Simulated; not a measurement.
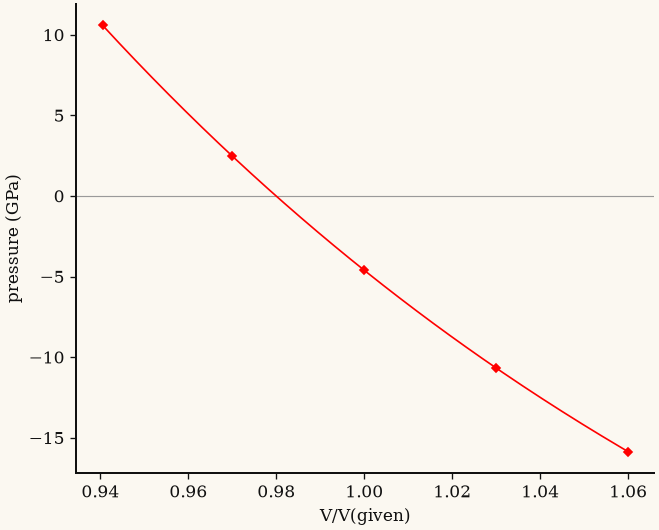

The figure shows the pressure against V/V(given).

Method: periodic Kohn-Sham DFT of a crystal at fixed atoms, scaled to the stated factor times the given cell; pressure positive in compression. Level: PBE.

Q: For which of these solids was it computed?
A. Mo, Fm-3m (No. 225), 16.4 Å³/atom
B. Ga, Cmcm (No. 63), 18.7 Å³/atom
C. ZrIr, Pm-3m (No. 221), 18.3 Å³/atom

A: A, Mo: pressure from −15.9 GPa to 10.6 GPa. The others give: ZrIr, pressure from −8.8 GPa to 5.8 GPa; Ga, pressure from −0.739 GPa to 4.810 GPa.

For Ga, limits of the calculation: no gap: field gradients move with the k mesh; the atomic fractions, and in a volume scan the shape, are frozen while scaling, which makes layered, chain and framework solids too stiff.

For ZrIr, limits of the calculation: no spin-orbit coupling on heavy atoms.

Run times: 15 timed runs behind this took 1.4 to 26 s of wall time each (median 6.2 s), on one thread of Intel Xeon Platinum 8488C (Sapphire Rapids), where recorded. Some hosts were shared with other jobs. The program was a development build.
